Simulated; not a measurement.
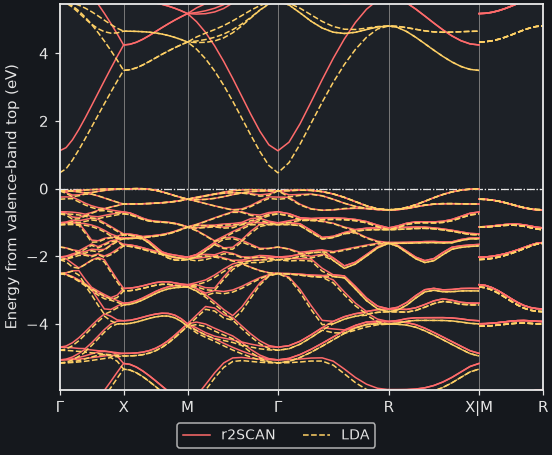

Band structures of SnO₂, space group Pa-3, 12 atoms in the cell (cubic a = 5.175 Å), by two methods on the same cell. Each is counted from its own valence-band top.

What changes from one method to the other?

r2SCAN gives a gap of 1.12 eV along the path and LDA gives a gap of 0.47 eV along the path. Over the top 3 filled bands the two differ by under 0.01 eV on average.

Settings. r2SCAN: built-in PAW, no spin polarisation, no spin-orbit coupling, 5×5×5 k mesh, 500 eV cutoff, Fermi-Dirac smearing of 0.05 eV. LDA: built-in PAW, no spin polarisation, no spin-orbit coupling, 5×5×5 k mesh, 420 eV cutoff, Fermi-Dirac smearing of 0.05 eV.

The cell is at −9 GPa in r2SCAN and −12 GPa in LDA. The PAW data sets were made with another functional. LDA, GGA and most meta-GGA functionals understate gaps. The usual form of SnO2 is rutile.

Wall time of the runs with 12 atoms in the input: LDA band structure, 11 s on 4 threads of AMD EPYC 7R13 (Zen 3); r2SCAN band structure, 24 s on 4 threads of Arm Neoverse V1. This isn't a like-for-like benchmark. The hosts were shared, and the program was a development build.
